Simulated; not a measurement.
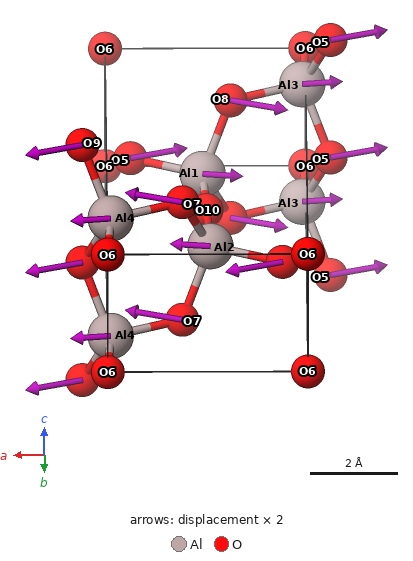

This is a relaxation of a crystal of Al₂O₃ (set up in Pnnm). The starting structure is drawn; purple arrows show the displacements (the part carried along by the change of the cell is left out), magnified 2 times.

The picture is a ball-and-stick view of the cell of the calculation, seen from a free direction.

Computed with DFT r2SCAN, scalar-relativistic, plane waves, PAW.

Input
```yaml
crystal:
  lattice:
    - [4.613777, 0.0, 0.0]
    - [0.0, 9.563279, 0.0]
    - [0.0, 0.0, 3.119862]
  atoms:
    - { symbol: Al, position: [0.517025, 0.324573, 0.5] }
    - { symbol: Al, position: [0.482975, 0.675427, 0.5] }
    - { symbol: Al, position: [0.017025, 0.175427, 0.0] }
    - { symbol: Al, position: [0.982975, 0.824573, 0.0] }
    - { symbol: O, position: [0.876365, 0.24695, 0.5] }
    - { symbol: O, position: [0.0, 0.0, 0.0] }
    - { symbol: O, position: [0.623635, 0.74695, 0.0] }
    - { symbol: O, position: [0.376365, 0.25305, 0.0] }
    - { symbol: O, position: [0.123635, 0.75305, 0.5] }
    - { symbol: O, position: [0.5, 0.5, 0.5] }
basis:
  ecutwfc: 500
kpoints:
  mp_grid: { grid: [6, 4, 8] }
hamiltonian:
  xc: r2scan
scf:
  occupations: { method: gaussian, width: 0.02 }
output:
  forces: true
  stress: true
  eigenvalues: true
relax:
  adjacent_minimum: "off"
  f_tol: 0.005
  max_steps: 80
  cell: { stress_tol: 0.05 }
```

Command:
```bash
dft run input.yaml --threads 2 --pin off --max-ram 5120MiB --backend cpu --events-out ev --progress --plain --runs-dir out
```

### Describe the change and its energy.

The energy falls by 24.7 meV per atom in 9 accepted moves (10 points after the start). Largest force component: 0.21 eV/Å at the start, 0.0042 eV/Å at the end. The pressure goes from −4.14 to 0.00 GPa. The SCF was repeated once at an unchanged geometry on a basis and grid sized afresh for the cell, which shifted the energy by 0.2 meV per atom at most. The largest moves relative to the cell, 0.71 Å, are those of O5, O7, O8 and O9. O5 goes roughly along [−3 −1 0]. By element the largest moves are O 0.71 Å, Al 0.48 Å. The volume changes by −3.2 %, with a 4.614 → 4.629 Å (+0.3 %), b 9.563 → 9.609 Å (+0.5 %), c 3.120 → 2.995 Å (−4.0 %). Near-neighbour distances that change, for instance: Al1–O8 1.823 → 1.794 Å, Al1–O5 1.817 → 1.801 Å, Al1–O10 1.679 → 1.673 Å. Bond angles that change, for instance: O6–Al4–O7 116.8° → 111.6°, Al1–O5–Al3 118.6° → 123.3°, O9–Al4–O9 117.7° → 113.2°. The space group stays Pnnm (No. 58).

Time and hardware: a run of the r2SCAN cell relaxation behind this (10 atoms in its input) took 3.4 min on 2 threads of Intel Xeon Platinum 8259CL (Skylake/Cascade Lake), with a peak memory of 0.86 GiB. The host was shared with other jobs. The program was a development build.
